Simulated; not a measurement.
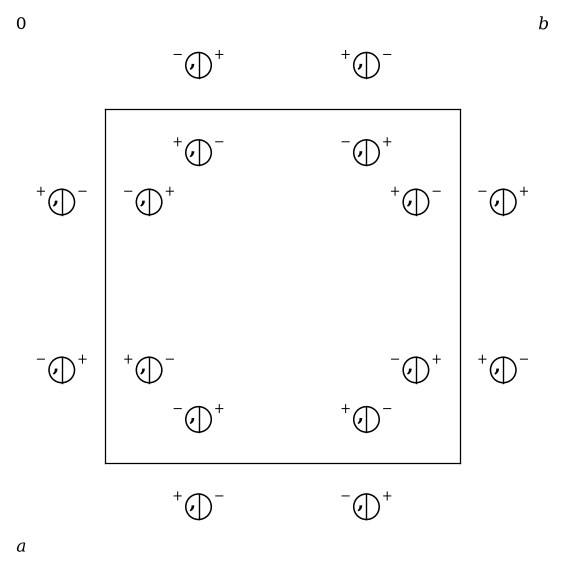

General positions of a space group, projected down c, computed from the operations of a computed or model structure of composition GdBi2BrO4.

A circle is a general position, a comma marks the mirror image, + and − with a fraction give the height (along the projection axis: ½+ is ½ plus the coordinate, − is its negative), and a split circle stands for two positions above each other.

Question: Identify the space group.

Answer: P4/mmm (No. 123); primitive tetragonal, point group 4/mmm, 16 general positions a cell.

Question: Write the general positions (in any order).

Answer: x, y, z
−x, −y, −z
−y, x, z
y, −x, −z
−x, −y, z
x, y, −z
y, −x, z
−y, x, −z
x, −y, −z
−x, y, z
−y, −x, −z
y, x, z
−x, y, −z
x, −y, z
y, x, −z
−y, −x, z

The calculation behind this (8 atoms in its input) took 27 s on 2 threads (processor not recorded). The program was a development build.
